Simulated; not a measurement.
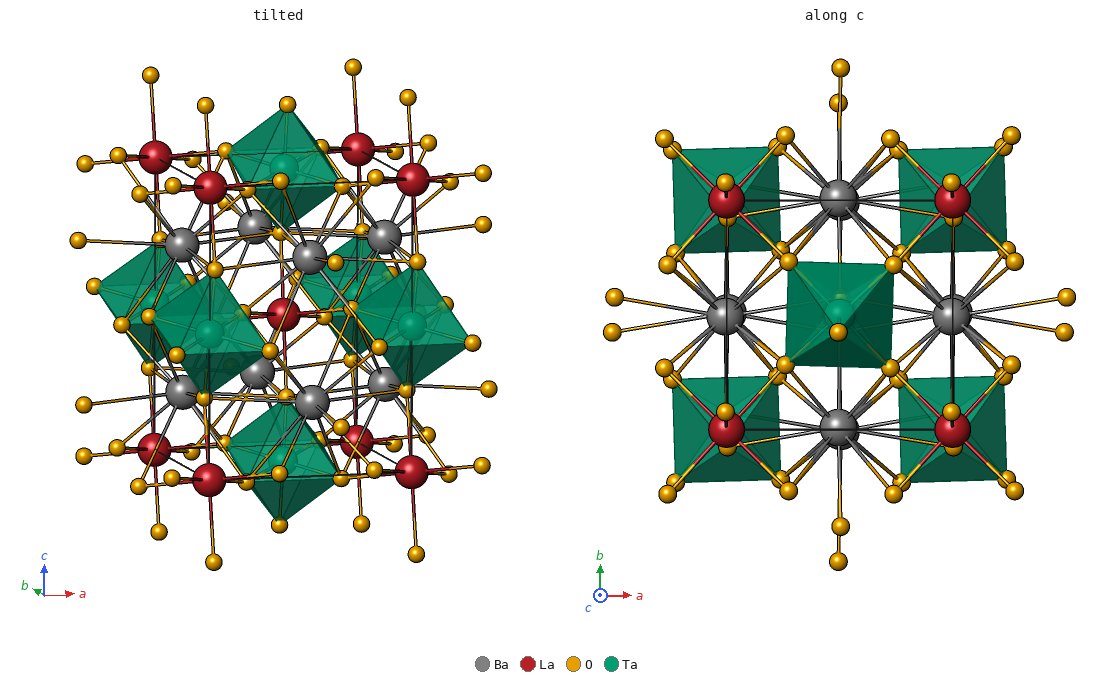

The image is a polyhedral drawing of a crystal, viewed slightly off an axis and along the c axis. The edges of the unit cell are marked. Some neighbours outside the box are added.

Ba₂LaTaO₆, a = 6.05 Å, b = 6.13 Å, c = 8.55 Å, α = 90.90°, β = 90.00°, γ = 90.00°.

Run with an electronic-structure code, DFT PBEsol, scalar-relativistic, plane waves, PAW and these settings: a 420 eV plane-wave basis, a 2×2×2 k-point grid, Gaussian smearing of 0.02 eV, no spin polarisation.

Does it come out as a metal, or with a gap?

Answer. An insulator at this level, with a gap of 4.08 eV on the k-mesh (the true edges may lie between mesh points, so the gap can be somewhat smaller).

The starting point was a structure listed in the Materials Project. The atoms were relaxed in a fixed cell with DFT PBEsol, scalar-relativistic, plane waves, PAW.

Time and hardware: the PBEsol relaxation behind this (20 atoms in its input) took 17 s of wall time on 8 threads of Arm Neoverse V1, with a peak memory of 0.98 GiB. The host was shared with other jobs. The program was a development build.
